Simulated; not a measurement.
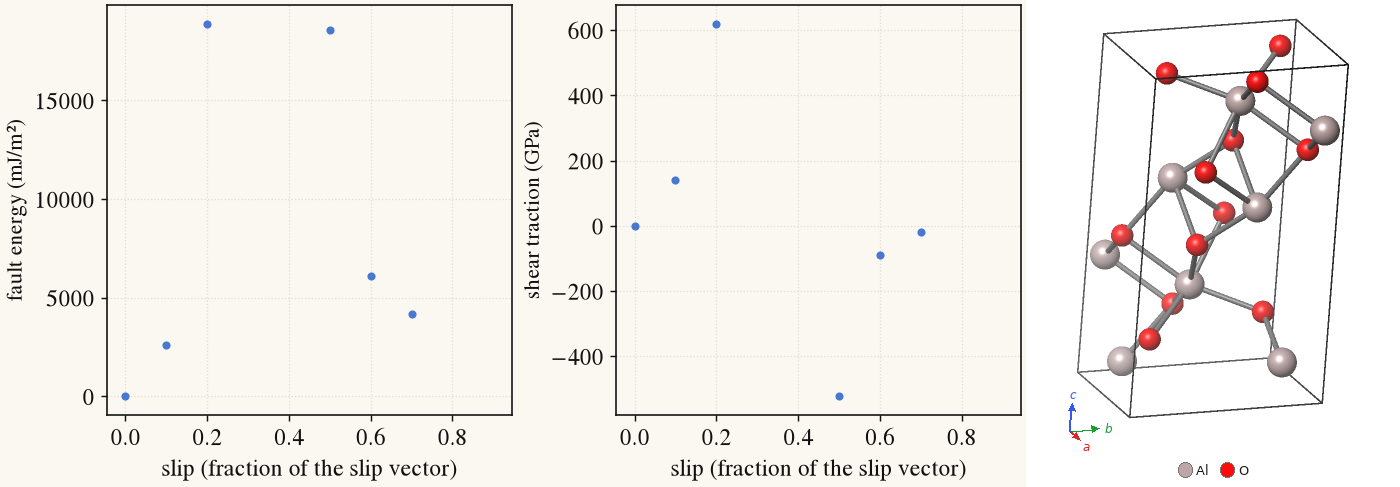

Plotted: fault energy and shear traction against slip for Al₂O₃, space group R-3c (No. 167). The cell is drawn beside the plot.

Structure:
```xyz
20
Lattice="-4.7591 0.0000 0.0000 -2.3796 -4.1215 0.0000 -2.3796 -1.3738 8.6633" Properties=species:S:1:pos:R:3 pbc="T T T"
Al   -1.3717   -0.7920    3.0696
Al   -6.1308   -3.5396    7.4012
Al   -1.3717   -0.7920    0.4208
Al   -6.1308   -3.5396    4.7525
Al   -3.7513   -2.1658    2.5866
Al   -8.5104   -4.9135    6.9183
Al   -3.7513   -2.1658    5.2354
Al   -6.1308   -3.5396    0.9038
O    -4.6727   -3.5396    6.0769
O    -4.6727   -0.7920    1.7452
O    -6.8599   -2.2769    6.0769
O    -4.4803   -3.6507    1.7452
O    -6.8599   -4.8024    6.0769
O    -2.1008   -2.0547    1.7452
O    -5.2094   -4.9135    8.2427
O    -5.2094   -2.1658    3.9110
O    -5.4018   -2.0547    8.2427
O    -3.0222   -3.4286    3.9110
O    -7.7814   -3.6507    8.2427
O    -3.0222   -0.9030    3.9110
```

Calculation: rigid slide of a crystal across a plane by tilting cell vector c, one fault a cell, unrelaxed, by plane-wave density functional theory with PAW datasets, free energies less that of the undisturbed cell; scalar-relativistic. Level: r2SCAN, no spin polarisation.

wave cutoff 500 eV; k mesh 6×6×3; occupations Gaussian; smearing width 0.05 eV; k shift (0, 0, 0) (mesh steps); start relaxed; height of the cut 0 (fraction of cell vector c); slip vector (1, 0) (multiples of cell vectors a and b).

The points at slip 0.8 and 0.9 are left out of the plot. What values does the calculation give there?

| slip (fraction of the slip vector) | fault energy (mJ/m²) | shear traction (GPa) |
| --- | --- | --- |
| 0.8 | 3000.4 | −32 |
| 0.9 | 1162.3 | −40 |

Note: atoms far too close at some points of the scan; odd k mesh can miss points on the zone edge.

Time and hardware: 8 of the runs behind this (r2SCAN single point; inputs of 20 atoms) took 11 to 33 s of wall time each (median 25 s), on 2 threads of Intel Xeon 6975P-C (Granite Rapids). Launch command: `dft run input.yaml --threads 2 --pin off --max-ram 5120MiB --backend cpu --events-out ev --progress --plain --runs-dir out`. The hosts were shared, and the program was a development build.
